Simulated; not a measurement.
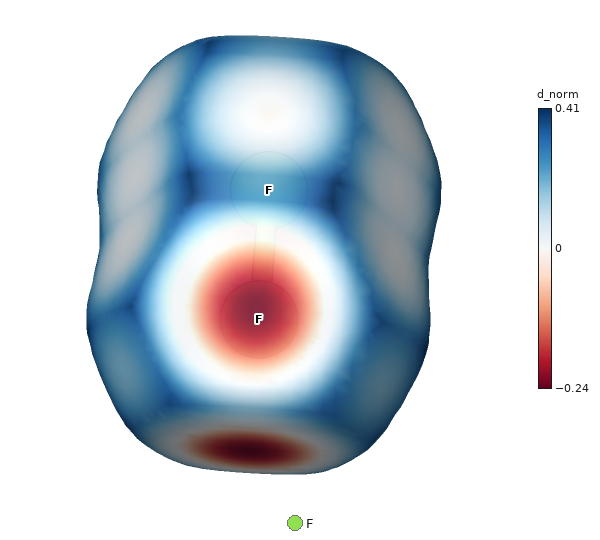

Hirshfeld surface computed for the F$_{2}$ molecule in F (Cmce), coloured by d_norm.

The surface is where the fragment's share of the procrystal density (the sum of the densities of spherically averaged neutral Hartree-Fock atoms) equals one half. d_i and d_e are the distances from the surface to the nearest nucleus inside and outside; d_norm adds both, each measured against its van der Waals radius (Alvarez: F 1.46 Å), so red marks contacts shorter than the sum of radii, white equal and blue longer.

The cell is taken from coordinates from a relaxation with DFT, r2SCAN+rVV10, plane waves, PAW.

Space group Cmce (No. 64). a = 4.946 Å, b = 3.221 Å, c = 6.545 Å, α = 90.00°, β = 90.00°, γ = 90.00°
```csv
atom,site,symmetry,x,y,z
F,8f,m..,0.5000,0.5946,0.0964
```

**Which contact with the surroundings is the closest relative to the atoms' sizes?**

F···F at 2.58 Å, 88 % of the sum of the van der Waals radii.

**How is the surface shared among contacts (both directions of a pair summed)?**

F···F 100 %.

**Give the size and shape of the surface.**

It encloses about 24.6 Å³, has an area of about 43 Å² and a globularity of 0.94 (1 for a sphere).

The r2SCAN+rVV10 relaxation behind this (4 atoms in its input) took 3.3 min on 2 threads of Arm Neoverse N1, with a peak memory of 0.64 GiB. Launch command: `dft run input.yaml --threads 2 --pin off --max-ram 2211MiB --backend cpu --events-out ev --progress --plain --runs-dir out`. The host was shared, and the program was a development build.
